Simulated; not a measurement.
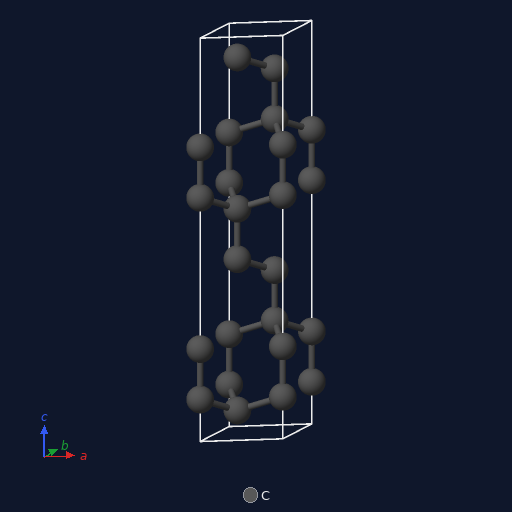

System: C, space group Fd-3m (No. 227). The picture shows the cell.

Starting cell:
```
CELL_PARAMETERS angstrom
1.78340 -1.78340 0.00000
1.78340 0.00000 -1.78340
7.13360 7.13360 7.13360
ATOMIC_POSITIONS crystal
C 0.66667 0.66667 0.27087
C 0.00000 0.00000 0.10420
C 0.33333 0.33333 0.43753
C 0.66667 0.66667 0.77087
C 0.00000 0.00000 0.60420
C 0.33333 0.33333 0.93753
C 0.66667 0.66667 0.39587
C 0.00000 0.00000 0.22920
C 0.33333 0.33333 0.56253
C 0.66667 0.66667 0.89587
C 0.00000 0.00000 0.72920
C 0.33333 0.33333 0.06253
```

Computed with an electronic-structure code: rigid slide of a crystal across a plane by tilting cell vector c, one fault a cell, unrelaxed, by plane-wave density functional theory with PAW datasets, free energies less that of the undisturbed cell; scalar-relativistic. Level: r2SCAN, no spin polarisation.

- wave cutoff: 500 eV
- k mesh: 10×10×2
- occupations: Gaussian
- smearing width: 0.05 eV
- k shift: (0, 0, 0) (mesh steps)
- start: as given
- height of the cut: 0 (fraction of cell vector c)
- slip vector: (1, 1) (multiples of cell vectors a and b)

Predict the fault energy against slip. The slip takes the values 0.0000, 0.0833, 0.1667, 0.2500, 0.3333, 0.4167, 0.5000, 0.5833, 0.6667, 0.7500, 0.8333, 0.9167.

The highest fault energy among the points, a lower bound to the barrier to rigid slip along this vector, is 18600 mJ/m² at slip 0.333; a local minimum of 11500 mJ/m² at slip 0.583 lies on this line, which needn't make it a metastable fault. The spacing at cut is 1.54 Å.

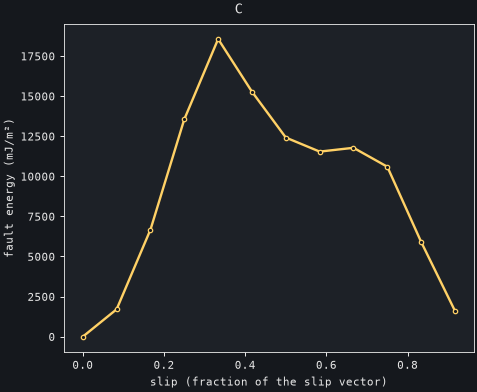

Limits of the calculation: gap closes along the scan on a mesh chosen for the insulator; reference crystal is not relaxed.

Run times: 12 of the runs behind this (r2SCAN single point; inputs of 12 atoms) took 4.6 to 6.3 s of wall time each (median 5 s), on 2 threads of Intel Xeon 6975P-C (Granite Rapids) or Intel Xeon Platinum 8375C (Ice Lake). Launch command: `dft run input.yaml --threads 2 --pin off --max-ram 5120MiB --backend cpu --events-out ev --progress --plain --runs-dir out`. The hosts were shared, and the program was a development build.
